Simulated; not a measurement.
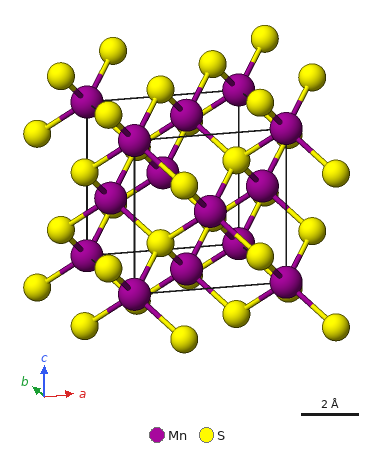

Starting structure of a crystal of MnS (set up in F-43m). The picture is a ball-and-stick view of the conventional cell (4 times the calculation's cell), seen slightly off an axis. Lengths and directions refer to the drawn axes.

Computed with DFT PBE, scalar-relativistic, plane waves, PAW.

The input:
```yaml
crystal:
  lattice:
    - [0.0, -2.8, -2.8]
    - [2.8, 0.0, -2.8]
    - [2.8, -2.8, 0.0]
  atoms:
    - { symbol: Mn, position: [0.0, 0.0, 0.0], spin: 4.57 }
    - { symbol: S, position: [0.75, 0.75, 0.75], spin: 0.13 }
basis:
  ecutwfc: 420
kpoints:
  mp_grid: { grid: [14, 14, 14] }
hamiltonian:
  xc: pbe
scf:
  occupations: { method: gaussian, width: 0.1 }
output:
  forces: true
  stress: true
  eigenvalues: true
  populations: true
  write_density: true
  write_potential: true
  elf: true
  volumetric_format: npy
magnetization:
  spin_polarized: true
relax:
  adjacent_minimum: "off"
  f_tol: 0.005
  max_steps: 80
  cell: { stress_tol: 0.05 }
```

Run as
```bash
dft run input.yaml --threads 2 --pin off --max-ram 5120MiB --backend cpu --events-out ev --progress --plain --runs-dir out
```

What does the optimiser find from here?

The energy falls by 1.7 meV per atom in 2 accepted moves (3 points after the start). All forces vanish by symmetry, so only the cell relaxes. The pressure goes from 1.07 to −0.04 GPa. The SCF was repeated once at an unchanged geometry on a basis and grid sized afresh for the cell, which shifted the energy by 0.1 meV per atom at most. The atoms keep their places relative to the cell (all moves are under 0.005 Å). The drawn cell changes as follows: a = b = c 5.600 → 5.644 Å (+0.8 %); the volume changes by +2.4 %. Near-neighbour distances that change, for instance: Mn1–S2 2.425 → 2.444 Å. The space group stays F-43m (No. 216).

Step by step:

```json
{"step": "0", "E − E(0), meV/atom": "0.00", "pressure, GPa": "1.07", "volume, Å³/atom": "21.952", "note": ""}
{"step": "1", "E − E(0), meV/atom": "-1.23", "pressure, GPa": "0.55", "volume, Å³/atom": "22.205", "note": ""}
{"step": "2", "E − E(0), meV/atom": "-1.62", "pressure, GPa": "-0.04", "volume, Å³/atom": "22.479", "note": ""}
{"step": "3", "E − E(0), meV/atom": "-1.72", "pressure, GPa": "-0.04", "volume, Å³/atom": "22.479", "note": "same geometry, new basis"}
```
